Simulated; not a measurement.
# HRu₁₁N (slab): what the fields show

Input

```
crystal:
  lattice:
    - [4.711221656, 0.0, 0.0]
    - [-2.355610828, 4.5068683396, 0.0]
    - [0.0, 0.0, 26.4830609425]
  atoms:
    - { symbol: Ru, position: [0.2347530605, 0.1361727876, 0.3209598777] }
    - { symbol: Ru, position: [0.1286542847, 0.5906419027, 0.3454399065] }
    - { symbol: Ru, position: [0.6892221755, 0.0451110178, 0.3699199352] }
    - { symbol: Ru, position: [0.5831233997, 0.4995801328, 0.394399964] }
    - { symbol: Ru, position: [0.1436912906, 0.9540492479, 0.4188799928] }
    - { symbol: Ru, position: [0.0379198013, 0.4075941604, 0.4422884075] }
    - { symbol: Ru, position: [0.5932794394, 0.8608371496, 0.4665733775] }
    - { symbol: Ru, position: [0.4962070322, 0.3190707567, 0.4926880312] }
    - { symbol: Ru, position: [0.0565144868, 0.7685475636, 0.5167585851] }
    - { symbol: Ru, position: [0.9457921105, 0.2222710769, 0.5376165144] }
    - { symbol: Ru, position: [0.5117703666, 0.6820960497, 0.5585222636] }
    - { symbol: "N", position: [0.4677848625, 0.0422127345, 0.5962822492] }
    - { symbol: H, position: [0.5148630164, 0.0551584423, 0.6340422348] }
basis:
  ecutwfc: 420
kpoints:
  mp_grid: { grid: [7, 7, 1] }
hamiltonian:
  xc: pbe
scf:
  occupations: { method: gaussian, width: 0.1 }
output:
  forces: true
  eigenvalues: true
  write_density: true
  write_potential: true
  elf: true
  volumetric_format: npy
relax:
  adjacent_minimum: "off"
  f_tol: 0.03
  max_steps: 70
  constraints: [{ sites: [0, 1, 2, 3, 4] }]
efield:
  axis: 3
  dipole_correction: true
```

Run with:

```sh
dft run input.yaml --threads 4 --pin off --max-ram 10240MiB --backend cpu --events-out ev --progress --plain --runs-dir out
```

The fields are those of the run's last geometry, not of the input's.

Relaxed with some atoms held in place (force components of up to 1.7 eV/Å remain on those); computed without spin polarisation.

Method: DFT PBE, scalar-relativistic, plane waves, PAW.

In a PAW calculation such maps are meaningful between the atoms, not at the nuclei.

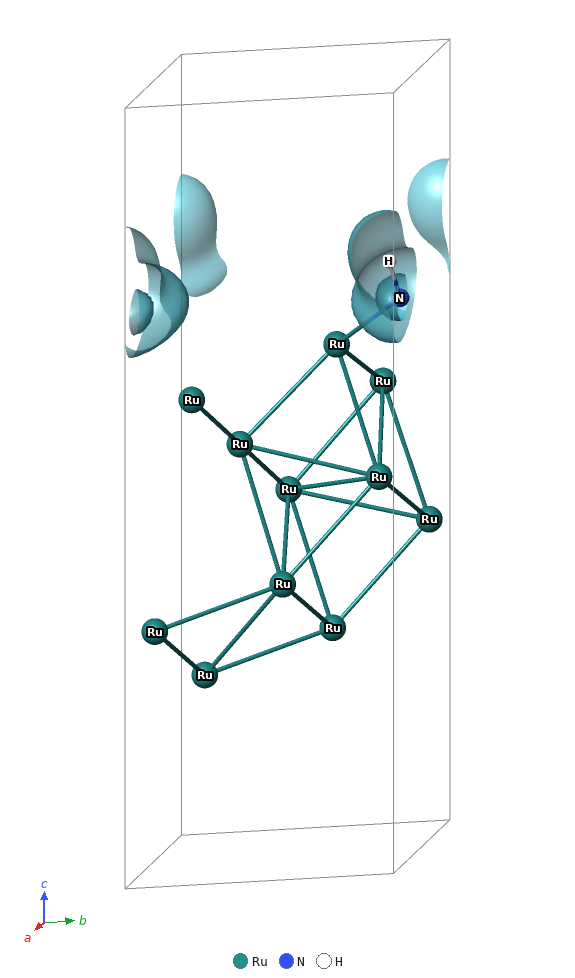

Figure 1. Isosurface of the electron localisation function at 0.65 (cyan), seen slightly off an axis. Core shells and regions of very low density are left out. Sticks mark near contacts.

> Identify the bonds, lone pairs and shells in this picture.

At this value the surface marks out one joined region spread over several atoms (H, N), in which their bonds and any lone pairs are merged, counted in one cell of 13 atoms. Counts are for one cell; the picture repeats the cell along the surface. Along the contacts the grid gives the following. N–H (1.03 Å): the ELF climbs to about 1 towards the hydrogen, as it does in any bond to H; an ordinary covalent bond to hydrogen. Ru–N (1.91 Å): the ELF peaks at about 0.80 in the valence shell of N, 0.6 Å from its nucleus, and drops to about 0.30 between the two atoms.

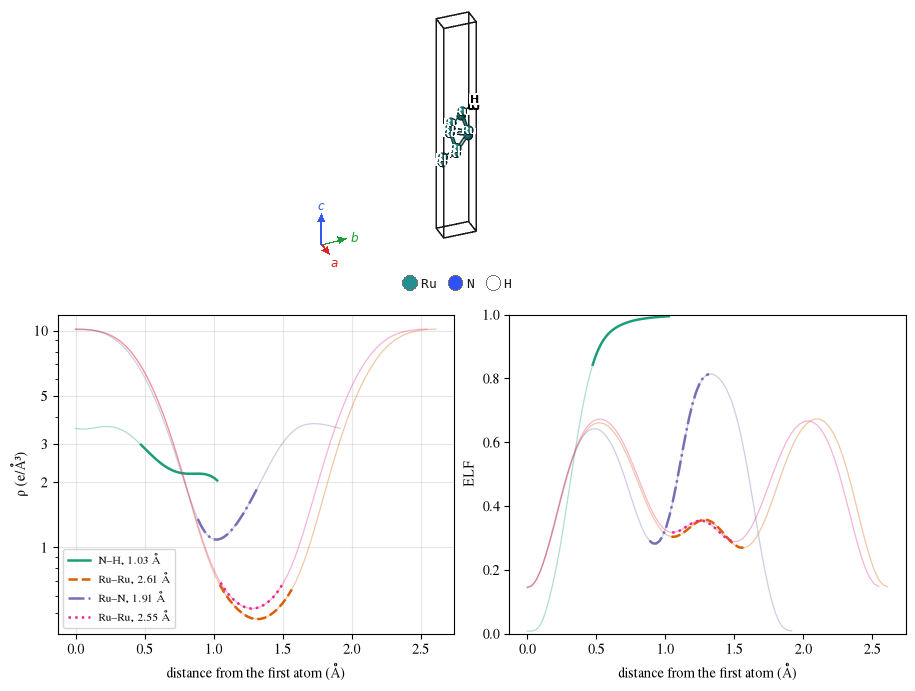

Figure 2. Valence charge density (pseudo) and ELF along straight lines between neighbouring atoms. Thin, pale parts lie inside the atomic spheres. The structure is drawn too.

> What can be read from the curves?

N–H (1.03 Å): ρ at the midpoint is about 2.8 e/Å³; the ELF climbs to about 1 towards the hydrogen: a covalent bond by its length.
Ru–Ru (2.61 Å): ρ at the midpoint is about 0.47 e/Å³; the ELF is about 0.35 at the midpoint.
Ru–N (1.91 Å): the density is about 1.1 e/Å³ at the midpoint; the ELF peaks at about 0.80 in the valence shell of N, 0.6 Å from its nucleus, and drops to about 0.30 between the two atoms.
Ru–Ru (2.55 Å): ρ is about 0.52 e/Å³ halfway; the ELF is about 0.35 at the midpoint.

> Does the calculation make it a metal, or give it a gap?

It has no gap at the Fermi level in this calculation.

Cost: a run of the PBE relaxation behind this (13 atoms in its input) took 18 min of wall time on 4 threads of Arm Neoverse V2, with a peak memory of 2.2 GiB. The host was shared, so the time is rough. The program was a development build.
